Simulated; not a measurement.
Here is a crystal structure:

```cif
data_structure
_symmetry_space_group_name_H-M 'P 1'
_symmetry_Int_Tables_number 1
_cell_length_a 4.2089
_cell_length_b 5.9523
_cell_length_c 5.9523
_cell_angle_alpha 90.000
_cell_angle_beta 90.000
_cell_angle_gamma 90.000
_cell_volume 149.12
loop_
_atom_site_label
_atom_site_type_symbol
_atom_site_fract_x
_atom_site_fract_y
_atom_site_fract_z
_atom_site_occupancy
Zr1 Zr 0.00000 0.00000 0.00000 1
Pb1 Pb 0.50000 0.00000 0.50000 1
O1 O 0.50000 0.00000 0.96436 1
O2 O 0.00000 0.75000 0.25000 1
O3 O 0.00000 0.25000 0.25000 1
Zr2 Zr 0.00000 0.50000 0.50000 1
Pb2 Pb 0.50000 0.50000 0.00000 1
O4 O 0.50000 0.50000 0.46436 1
O5 O 0.00000 0.25000 0.75000 1
O6 O 0.00000 0.75000 0.75000 1
```

Question: Say what kind of structure these coordinates give.

Answer: The solid is ZrPbO$_{3}$. Symmetry: Amm2 (No. 38), base-centred orthorhombic lattice. Counting shared atoms by their share gives 2 Zr, 2 Pb, 6 O, or 10 atoms. The coordination, counted out to bonding distance, is Zr 6, Pb 11 and O 5 to 6 (mean 5.7).

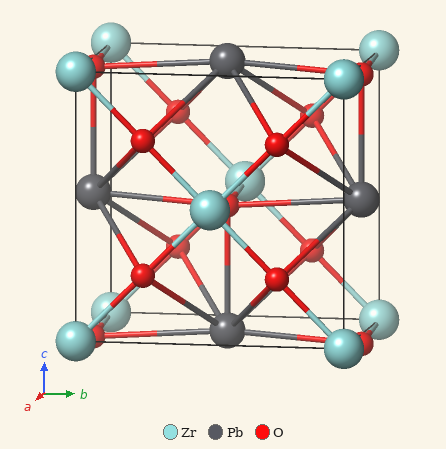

Shown here is a ball-and-stick view of the crystal, taken slightly off an axis. The frame is the conventional unit cell; atoms at its boundary are shown with their periodic copies. Colours: zirconium light teal, lead dark grey, oxygen red.

Its origin is a structure listed in the Materials Project. The cell was then strained or its atoms displaced on purpose. It was the input of a calculation with the program.

At this level of theory the run's own cell isn't at rest (stretched, at -8 GPa), so its distances can differ from those at equilibrium, the more so the softer the solid.

Run time: the PBEsol single point behind this (5 atoms in its input) took 10 s of wall time on one thread of Intel Xeon at 2.7 GHz, with a peak memory of 0.4 GiB. Launch command: `dft run input.yaml --threads 1 --pin off --max-ram 2560MiB --backend cpu --events-out ev --progress --plain --runs-dir out`. The host was shared, so the time is rough. The program was a development build.
